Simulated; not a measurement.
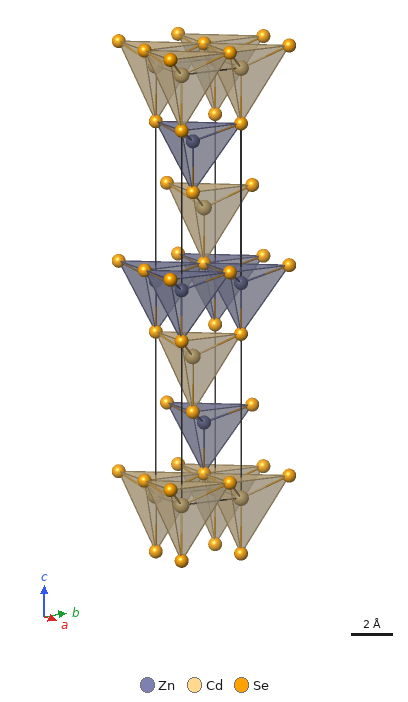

Fig. 1: The input geometry (polyhedral view of the cell 3 times as large as that of the calculation, set on its symmetry axes, seen slightly off an axis; polyhedra are completed across the faces of the cell).

**Band-structure calculation of ZnCdSe$_{2}$ (part 1 of 2)**

The run: band-structure calculation of ZnCdSe$_{2}$ (R3m, 4 atoms in the cell). Method and program: DFT, r2SCAN, plane waves, PAW, no spin polarisation.

The structure derives from a Materials Project entry. The geometry comes from this level: r2SCAN (a point of a series of strains). It belongs to a series of runs on one base structure; here: hydrostatic strain +3.7%.

### The program's output
```
basis.fft_grid_basis auto: the FFT boxes are laid along the combinations [[1, -1, 0], [0, 1, 0], [0, -1, 1]] of the cell's own vectors, 4.314, 7.542 and 4.314 Å long. The dense box has 32×60×32 points. Along the cell's own vectors, as sized, it would have 60×60×60, 3.52 times as many. Of the 6 symmetry operations that the crystal satisfies within crystal.symmetry.tolerance (time reversal apart; of a slab, those that keep its plane) the dense box along the cell's own vectors carries 6, and the one as laid loses 4 of those. basis.fft_grid_basis: typed keeps the cell's own vectors: state it where this run's energies or levels are differenced outside the engine with another run's, or held beside a run that keeps those vectors. Those combinations have planes normal to reciprocal vector 3, as the cell's own vectors have. Each planar average written beside output.write_density, output.write_potential has a row for each plane of the box: 32. The volumetric files lie along those combinations, not along the cell's own vectors: a cube or XSF file states them, and fields.json those of NumPy files.
scf.n_extra_bands = 5 over 32 filled bands (N_el = 64.0): the run solves 37 bands
Engine: dft, aarch64-unknown-linux-gnu
Pseudopotentials: kind: paw
Pseudopotential: Zn, paw, valence charge 12, recommended cutoff 500 eV (meta_gga), Zn.paw
Pseudopotential: Cd, paw, valence charge 20, recommended cutoff 500 eV (meta_gga), Cd.paw
Pseudopotential: Se, paw, valence charge 16, recommended cutoff 500 eV (meta_gga), Se.paw
Functional definition: r2SCAN
  parameter k0 = 0.174
  parameter k1 = 0.065
  parameter a1 = 4.9479
  exchange = r2scan_x(k0 = k0, k1 = k1, a1 = a1)
  correlation = r2scan_c
Crystal: 4 atoms, lattice volume = 114.741 Å³
Basis set: ecut = 500 eV, 2923 PW (Γ), FFT grids on a1−a2, a2, −a2+a3, exchange–correlation on 128×240×128 points (64 copies of the dense FFT grid, shifted against one another)
Bands: 37, of which v1, the nominal top of the filled ones, is band 32 counted from 1 (31 counted from 0)
Symmetry: 6 space group operations
Space group: R3m (ITA 160), of the structure as read, at distance tolerance 4.9e-5 Å
k-points: 65 of 512 (time reversal used)
Non-local potential: Zn, projectors of the file, l = 0: 2, l = 1: 2, l = 2: 3, l = 3: 1
Non-local potential: Cd, projectors of the file, l = 0: 3, l = 1: 2, l = 2: 2, l = 3: 1
Non-local potential: Se, projectors of the file, l = 0: 2, l = 1: 2, l = 2: 3, l = 3: 1
PAW form: soft (Blöchl's): semilocal exchange-correlation on the pseudo side does not see the compensation charge
PAW frozen core: Zn, regenerated for the run's functional (the file was generated under x = pbe(κ = 0.804, μ = 0.2195149727645171), c = pbe(β = 0.06672455060314922))
PAW frozen core: Cd, regenerated for the run's functional (the file was generated under x = pbe(κ = 0.804, μ = 0.2195149727645171), c = pbe(β = 0.06672455060314922))
PAW frozen core: Se, regenerated for the run's functional (the file was generated under x = pbe(κ = 0.804, μ = 0.2195149727645171), c = pbe(β = 0.06672455060314922))
PAW one-centre angular grid: Zn, 590 points (default); XC on 261 of its mesh's 2673 points in the sphere
PAW one-centre angular grid: Cd, 590 points (default); XC on 160 Gauss nodes
PAW one-centre angular grid: Se, 590 points (default); XC on 160 Gauss nodes
Initial density: superposition of atomic densities (neutral atoms: chi_scale 0, normalization atom), corrected by the library's trained network
Initial wavefunctions: pseudopotential atomic-orbital guess
Functional: x = r2scan, c = r2scan; τ floored in thin density (d = 2e-4 eV/Å³)
SCF iter   1: F=—  HF=-22553.023566 eV  |F-HF|=—  |Δ(HF+E_count)|=         —  Δρ=9.65e-3  dr2=5.26e-2  dr2_τ=1.79e-2  ethr=1.77e-3  ⟨swp⟩=5.0  Hψ=7631  notcnv=0  defer=193
preconditioner: auto → Resta (q_TF=auto, 2.475 Å⁻¹)  ε∞=4.5  [insulator: Δε(μ)=0.932 eV  Ē_g=11.104 eV  n_scr=28 (ndim 8)  ℏωp=20.8 eV  f_vac=0.198  ε∞_Penn≈4.5]
SCF iter   2: F=—  HF=-22553.021912 eV  |F-HF|=—  |Δ(HF+E_count)|=   1.65e-3  Δρ=2.45e-3  dr2=5.03e-3  dr2_τ=6.95e-4  ethr=8.23e-5  ⟨swp⟩=2.0  Hψ=3836  notcnv=0  defer=195
SCF iter   3: F=—  HF=-22553.021729 eV  |F-HF|=—  |Δ(HF+E_count)|=   1.83e-4  Δρ=2.31e-3  dr2=3.36e-3  dr2_τ=1.60e-4  ethr=7.85e-6  ⟨swp⟩=2.0  Hψ=3521  notcnv=0  defer=195
SCF iter   4: F=—  HF=-22553.022019 eV  |F-HF|=—  |Δ(HF+E_count)|=   2.90e-4  Δρ=3.23e-4  dr2=1.69e-4  dr2_τ=4.84e-6  ethr=5.25e-6  ⟨swp⟩=2.0  Hψ=3185  notcnv=0  defer=195
SCF iter   5: F=—  HF=-22553.022093 eV  |F-HF|=—  |Δ(HF+E_count)|=   7.39e-5  Δρ=1.64e-4  dr2=4.02e-5  dr2_τ=8.36e-7  ethr=2.64e-7  ⟨swp⟩=2.0  Hψ=3846  notcnv=0  defer=167
SCF iter   6: F=—  HF=-22553.022116 eV  |F-HF|=—  |Δ(HF+E_count)|=   2.39e-5  Δρ=3.87e-5  dr2=2.19e-6  dr2_τ=1.30e-7  ethr=6.28e-8  ⟨swp⟩=2.1  Hψ=3678  notcnv=0  defer=65
SCF iter   7: F=—  HF=-22553.022117 eV  |F-HF|=—  |Δ(HF+E_count)|=   8.55e-7  Δρ=2.09e-5  dr2=4.94e-7  dr2_τ=1.43e-8  ethr=3.43e-9  ⟨swp⟩=2.0  Hψ=4366  notcnv=0  defer=65
SCF iter   8: F=-22553.022118 eV  HF=-22553.022118 eV  |F-HF|=8.74e-9  |Δ(HF+E_count)|=   3.23e-7  Δρ=7.53e-6  dr2=6.70e-8  dr2_τ=1.11e-9  ethr=1.56e-10  ⟨swp⟩=11.6  Hψ=19877  notcnv=0
SCF 1 converged in 8 iterations: F = -22553.022118 eV  dr2 = 6.70e-8
  greatest PAW one-centre occupation: 1.001 electrons in one spin orbital (limit 2), on the Cd atom at site 1 (counted from 0), in its partial waves of l = 1
```

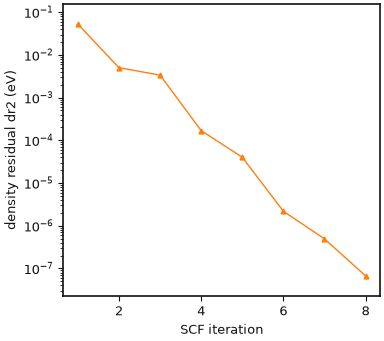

Fig. 2: Convergence of the self-consistent field: density residual dr2 against the SCF iteration. The residual falls at every step.

```
NSCF: frozen V_eff on 8 k-points
SCF converged after 8 iterations
Free energy (F): -22553.022118 eV
Harris-Foulkes:  -22553.022118 eV  (|F-HF|=8.74e-9)
Internal energy: -22553.022118 eV  (E = F + TS)
E sigma→0 (E₀):  -22553.022118 eV
Fermi energy:    5.339590 eV
--- Per-component energies (eV) ---
  E_band       = -1411.864940
  E_kinetic    = 868.725934
  E_local      = -11279.742759  (includes V_loc(G=0)·N_el)
  E_nonlocal   = -535.810091
  E_hartree    = 5287.110581
  E_xc         = -485.606036
  E_vxc        = -506.441624  (∫ρ·V_xc dr)
  E_paw        = -9809.340717  (= ΣΔE_a)
  E_vpaw       = -563.323367  (= ΣTr[D̂ρ^β])
  E_aug_tail   = -0.000453  (compensation charges beyond the density's cutoff)
  E_vtau       = 30.486483  (kinetic-family band-sum trace: ∫τ·v_τ [+ j·A + Jᵃ·Aᵃ] dr)
  E_ewald      = -6594.081647
  E_core_change = -4.276930  (= ΣΔE_core)
  E_smearing   = -0.000000  (= −TS)
  E_closure    = 0.000000  (closes the sum)
  Σ components = -22553.022118   (vs F -22553.022118, Δ=0.00e0)
--- Forces (eV/Å), atoms counted from 1 ---
  atom   1  Zn     0.00000000     0.00000000    -0.00097455
  atom   2  Cd     0.00000000    -0.00000000     0.00014136
  atom   3  Se    -0.00000000    -0.00000000     0.00027004
  atom   4  Se    -0.00000000    -0.00000000     0.00056157
  max |Σ_I F_I| component: 1.57e-6 eV/Å
--- Stress (GPa, compression-positive) ---
       -4.763036       0.000000       0.000000
        0.000000      -4.763036       0.000000
        0.000000       0.000000      -5.131145
  P = ⅓ Tr σ = -4.8857 GPa (-48.857 kbar)
--- Band table (eV; the first three rows and the last of 65) ---
  k-point 0: bands = ["-98.9664", "-59.1284", "-59.1284", "-59.1198", "-42.0384", "-42.0384", "-42.0310", "-42.0305", "-42.0305", "-41.8842", "-41.8766", "-41.8766", "-41.8610", "-41.8610", "-7.3770", "-6.9200", "-2.6033", "-2.6033", "-2.4157", "-2.3398", "-2.3398", "-0.9743", "-0.9743", "-0.8294", "-0.7786", "-0.7786", "1.1017", "4.5988", "4.5988", "5.2058", "5.3396", "5.3396", "6.2634", "8.1148", "11.5335", "11.6099", "11.6099"]
  k-point 1: bands = ["-98.9664", "-59.1284", "-59.1284", "-59.1198", "-42.0384", "-42.0384", "-42.0310", "-42.0305", "-42.0305", "-41.8842", "-41.8766", "-41.8766", "-41.8610", "-41.8609", "-7.3215", "-6.8968", "-2.5862", "-2.5756", "-2.4075", "-2.3391", "-2.3385", "-0.9662", "-0.9621", "-0.8245", "-0.7801", "-0.7784", "1.2037", "3.9652", "4.4129", "4.4850", "5.1052", "5.1705", "7.2060", "8.7104", "11.1939", "11.6710", "11.9147"]
  k-point 2: bands = ["-98.9664", "-59.1285", "-59.1284", "-59.1197", "-42.0384", "-42.0384", "-42.0310", "-42.0306", "-42.0305", "-41.8842", "-41.8766", "-41.8766", "-41.8610", "-41.8609", "-7.1780", "-6.8455", "-2.5478", "-2.5069", "-2.3898", "-2.3313", "-2.3194", "-0.9411", "-0.9340", "-0.8146", "-0.7756", "-0.7714", "1.4219", "2.9987", "3.2964", "4.2376", "4.7124", "4.7943", "8.2868", "9.4318", "10.7003", "11.3856", "12.4115"]
  k-point 64: bands = ["-98.9664", "-59.1284", "-59.1284", "-59.1198", "-42.0384", "-42.0384", "-42.0310", "-42.0305", "-42.0305", "-41.8842", "-41.8766", "-41.8766", "-41.8610", "-41.8610", "-7.2425", "-7.0680", "-2.6027", "-2.6027", "-2.4809", "-2.3388", "-2.3388", "-0.9771", "-0.9771", "-0.9434", "-0.7796", "-0.7796", "2.5486", "2.8503", "4.7760", "4.7760", "5.1151", "5.1151", "7.6757", "8.2917", "11.0088", "11.9021", "11.9021"]
```

### File bands.tsv
```
# k_distance	band_0	band_1	band_2	band_3	band_4	band_5	band_6	band_7	band_8	band_9	band_10	band_11	band_12	band_13	band_14	band_15	band_16	band_17	band_18	band_19	band_20	band_21	band_22	band_23	band_24	band_25	band_26	band_27	band_28	band_29	band_30	band_31	band_32	band_33	band_34	band_35	band_36
# fermi_ev = 5.339590
# lock_threshold_ev = 1e-6
# [0, 0, 0] at k_distance = 0.000000
# [-0.5, -0.5, -0.5] at k_distance = 0.441286
# [-0.5, -0.1870665856, -0.8129334144] at k_distance = 1.352840
# [-0.1870665856, 0.1870665856, -0.5] at k_distance = 1.664515
# [0, 0, -0.5] at k_distance = 2.209427
# [0, 0.3435332928, -0.3435332928] at k_distance = 2.731580
# [-0.3435332928, 0, -0.6564667072] at k_distance = 3.030238
# [-0.5, 0, -0.5] at k_distance = 3.486015
# levels_relative_to = fermi_ev
# free_energy_ev = -22553.022118
# largest_residual_norms_ev = 1.266e-3 1.194e-3 1.592e-3 1.694e-3 3.867e-4 3.644e-4 3.225e-4 2.641e-4 3.240e-4 5.062e-4 3.321e-4 4.790e-4 3.028e-4 4.248e-4 3.869e-4 3.415e-4 1.826e-4 1.486e-4 1.677e-4 1.075e-4 1.847e-4 1.194e-4 1.422e-4 7.843e-4 8.439e-4 8.399e-4 9.120e-4 7.721e-4 1.131e-3 1.274e-3 1.490e-3 1.333e-3 6.670e-4 7.034e-4 1.637e-3 1.665e-3 1.810e-3
0.000000	-104.305992	-64.467998	-64.467998	-64.459344	-47.378009	-47.378009	-47.370587	-47.370131	-47.370131	-47.223827	-47.216216	-47.216216	-47.200540	-47.200540	-12.716559	-12.259543	-7.942933	-7.942933	-7.755329	-7.679346	-7.679346	-6.313885	-6.313885	-6.168975	-6.118202	-6.118202	-4.237927	-0.740760	-0.740760	-0.133825	0.000000	0.000000	0.923818	2.775190	6.193915	6.270351	6.270351
0.441286	-104.305992	-64.467996	-64.467996	-64.459344	-47.378009	-47.378009	-47.370587	-47.370131	-47.370131	-47.223827	-47.216216	-47.216216	-47.200540	-47.200540	-12.582099	-12.407553	-7.942271	-7.942271	-7.820512	-7.678385	-7.678385	-6.316733	-6.316733	-6.283033	-6.119193	-6.119193	-2.790975	-2.489288	-0.563597	-0.563597	-0.224455	-0.224455	2.336101	2.952132	5.669207	6.562465	6.562465
1.352840	-104.305982	-64.468167	-64.468131	-64.459322	-47.377966	-47.377943	-47.370524	-47.370150	-47.370144	-47.223781	-47.216255	-47.216215	-47.200513	-47.200492	-12.223122	-12.120533	-7.860779	-7.720472	-7.708629	-7.687061	-7.445523	-6.243036	-6.180813	-6.149345	-6.122508	-5.997199	-4.055586	-3.638580	-2.331796	-2.133050	-1.381610	-1.217040	4.032909	4.237630	5.546592	6.041933	7.407136
1.664515	-104.305982	-64.468167	-64.468131	-64.459322	-47.377966	-47.377943	-47.370524	-47.370150	-47.370144	-47.223781	-47.216255	-47.216215	-47.200513	-47.200492	-12.223122	-12.120533	-7.860779	-7.720472	-7.708629	-7.687061	-7.445523	-6.243036	-6.180813	-6.149345	-6.122508	-5.997199	-4.055586	-3.638580	-2.331796	-2.133050	-1.381610	-1.217040	4.032909	4.237630	5.546592	6.041933	7.407136
```

Timing: the r2SCAN single point behind this (4 atoms in its input) needed 24 s on 4 threads of Arm Neoverse V1, with a peak memory of 0.78 GiB. Launch command: `dft run input.yaml --threads 4 --pin off --max-ram 4608MiB --backend cpu --events-out ev --progress --plain --runs-dir out`. The host was shared, and the program was a development build.
